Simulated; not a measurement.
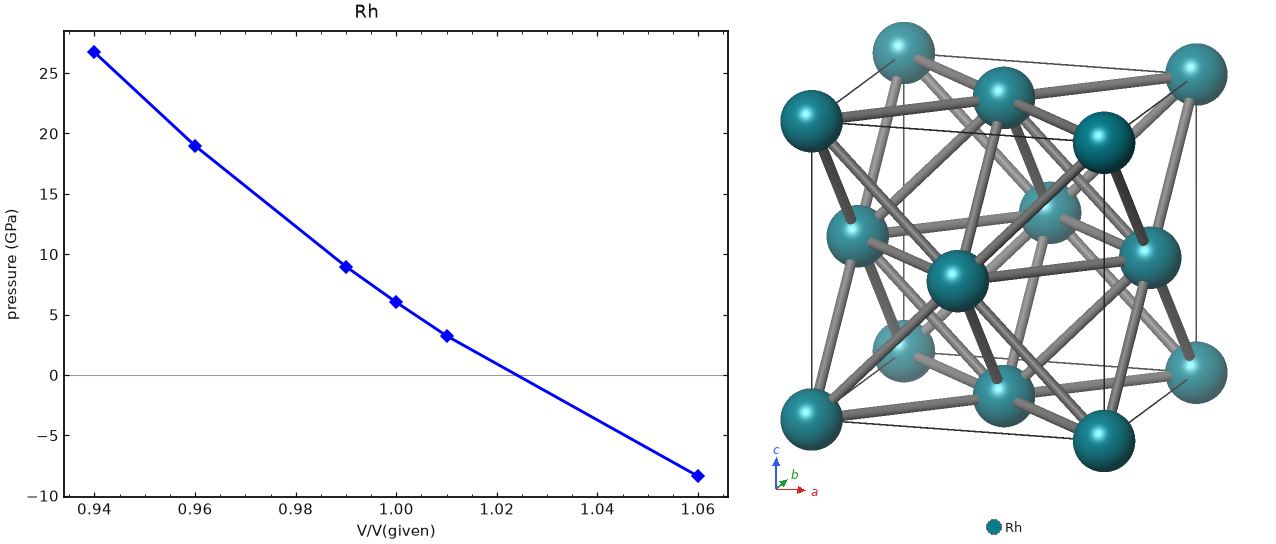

The figure shows the pressure against V/V(given) for Rh, space group Fm-3m (No. 225). The conventional cell is drawn beside the plot.

Structure:
```cif
data_structure
_symmetry_space_group_name_H-M 'P 1'
_symmetry_Int_Tables_number 1
_cell_length_a 2.6892
_cell_length_b 2.6892
_cell_length_c 2.6892
_cell_angle_alpha 60.000
_cell_angle_beta 60.000
_cell_angle_gamma 60.000
_cell_volume 13.75
loop_
_atom_site_label
_atom_site_type_symbol
_atom_site_fract_x
_atom_site_fract_y
_atom_site_fract_z
_atom_site_occupancy
Rh1 Rh 0.00000 0.00000 0.00000 1
```

Computed with an electronic-structure code: periodic Kohn-Sham DFT of a crystal at fixed atoms, scaled to the stated factor times the given cell; pressure positive in compression. Level: PBE.

- method: frozen-core PAW
- relativity: scalar
- k mesh: 16×16×16
- occupations: Fermi–Dirac
- smearing width: 0.08 eV
- wave cutoff: 420 eV
- PAW set: soft_2

V(given) is 13.75 Å³/atom.

Read off the course of the pressure.

It falls from 26.7 GPa at V/V(given) 0.94 to −8.4 GPa at 1.06, and changes sign near 1.02.

What does the calculation give for the volume at zero pressure from a fit of the pressures?

14.1 Å³/atom.

What does the calculation give for the bulk modulus from that fit?

256 GPa.

Time and hardware: 6 timed runs behind this needed 1.9 to 4.9 s of wall time each (median 2 s), on one thread of Intel Xeon Platinum 8488C (Sapphire Rapids). Launch command: `dft run input.yaml --threads 1 --pin off --max-ram 3072MiB --backend cpu --events-out ev --progress --plain --runs-dir out`. The hosts were shared, so the times are rough. The program was a development build.
